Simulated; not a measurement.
```
Y Co C
1.0
     3.56793    0.00000    0.00000
     0.00000    3.56793    0.00000
     0.00000    0.00000    3.61911
Y Co C
1 1 1
Direct
  0.00000 0.00000 0.00000
  0.50000 0.50000 0.50000
  0.50000 0.50000 0.00000
```

Space group P4/mmm; a structure from a database of computed crystals, not necessarily the ambient phase; computed pressure about −3 GPa in this cell; computed without spin polarisation.

The calculation used DFT r2SCAN, scalar-relativistic, plane waves, PAW.

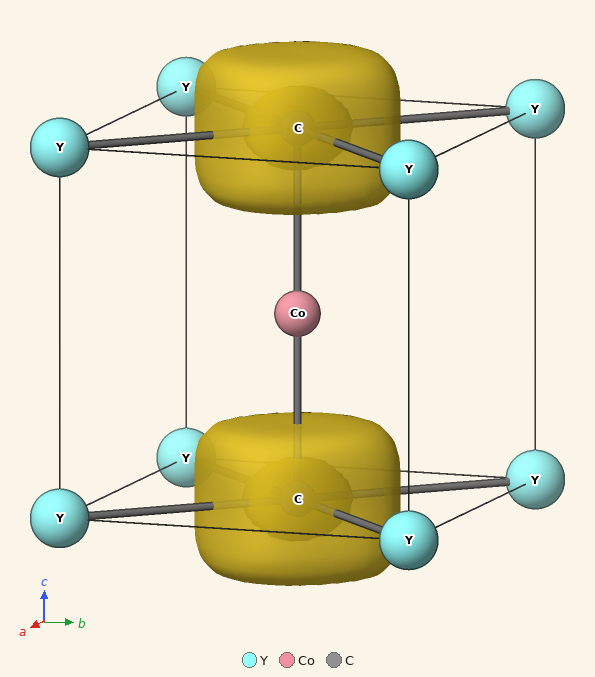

YCoC. Isosurface of the electron localisation function at 0.65 (yellow), seen slightly off an axis. Core shells and regions of very low density are left out. Sticks mark near contacts.

Q: Where are the electrons localised?

A: The ELF exceeds this value in one region wrapped around C (its valence shell), counted in one cell of 3 atoms. Any copies at cell faces, edges or corners count once.

Values along the shortest contacts:
Co–C (1.81 Å): the ELF peaks at about 0.85 in the valence shell of C, 0.6 Å from its nucleus, and is about 0.35 at the midpoint. Y–C (2.52 Å): the ELF peaks at about 0.75 in the valence shell of C, 0.7 Å from its nucleus, and drops to about 0.10 between the two atoms (no localised pair shows between them).

Cost: the r2SCAN single point behind this (3 atoms in its input) needed 40 s of wall time on one thread of Arm Neoverse V1, with a peak memory of 0.54 GiB. The command was `dft run input.yaml --threads 1 --pin off --max-ram 2560MiB --backend cpu --events-out ev --progress --plain --runs-dir out`. The host was shared, so the time is rough. The program was a development build.
